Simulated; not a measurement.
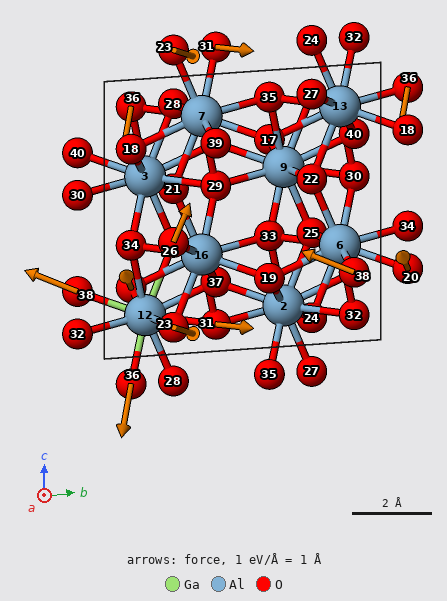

Starting geometry of a defect cell of composition Al15GaO24 with the computed forces as orange arrows. Style: ball-and-stick. Shown: the cell of the calculation, along the a axis.

These are results of DFT PBE, scalar-relativistic, plane waves, PAW, not measurements. Settings: plane-wave cutoff 420 eV; k-point mesh 2 × 2 × 2; occupations gaussian; smearing width 0.02 eV; mesh shifted by (0.5, 0.5, 0.5); no spin polarisation; atoms relaxed in a fixed cell; force threshold 0.03 eV/Å; at most 40 steps.

**What follows when this structure is relaxed?**

It isn't relaxed: the largest force vector, on O atoms, is 1.50 eV/Å. The atoms end up moving mostly along the starting forces (cosine between the two patterns 0.87). After 4 geometry steps the energy has fallen by 0.231 eV per cell of the calculation. Largest force component: 1.4 eV/Å at the start, 0.0059 eV/Å at the end. The largest moves, 0.068 Å, are those of O atoms. By element the largest moves are O 0.068 Å, Ga 0.062 Å, Al 0.022 Å. The lattice vectors keep their values. Some distances before and after: Ga–O 1.991 → 2.075 Å, Ga–O 1.874 → 1.914 Å, Al–O 1.991 → 1.957 Å, Al–O 1.874 → 1.858 Å. Bond angles that change, for instance: O–Ga–O 164.2° → 160.7°, Ga–O–Al 132.2° → 129.5°, Al–O–Al 132.2° → 134.9°. Cost: 15 s on 8 threads of Arm Neoverse V1, with other jobs on the host, peak memory 0.82 GiB.

Limits of the set-up: the periodic images lie only 7.1 Å apart, so the values are limited by the cell's size.
